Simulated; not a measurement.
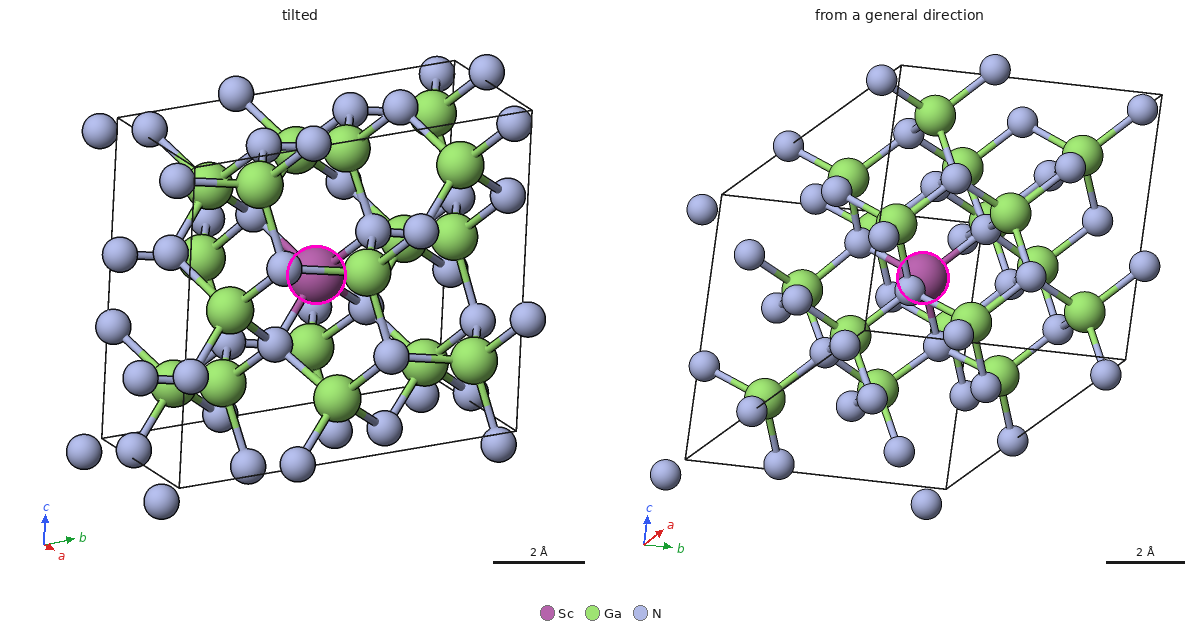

A ball-and-stick picture of a crystal structure, seen slightly off an axis and from a general direction. The frame is the supercell; atoms at its boundary are shown with their periodic copies. The host is GaN, in a cell of 36 sites, and the cell is neutral. A ring marks the defect's site.

Q: Identify the point defect.

A: Scandium on a gallium site (a substitutional impurity). It is bonded to four N in a tetrahedral arrangement at about 2.0 Å.

The atoms were relaxed in the host's cell with DFT PBEsol, scalar-relativistic, plane waves, PAW.

Timing: the PBEsol relaxation behind this (36 atoms in its input) took 22 s on 8 threads of Arm Neoverse V1, with a peak memory of 1.1 GiB. The machine was shared, and the program was a development build.
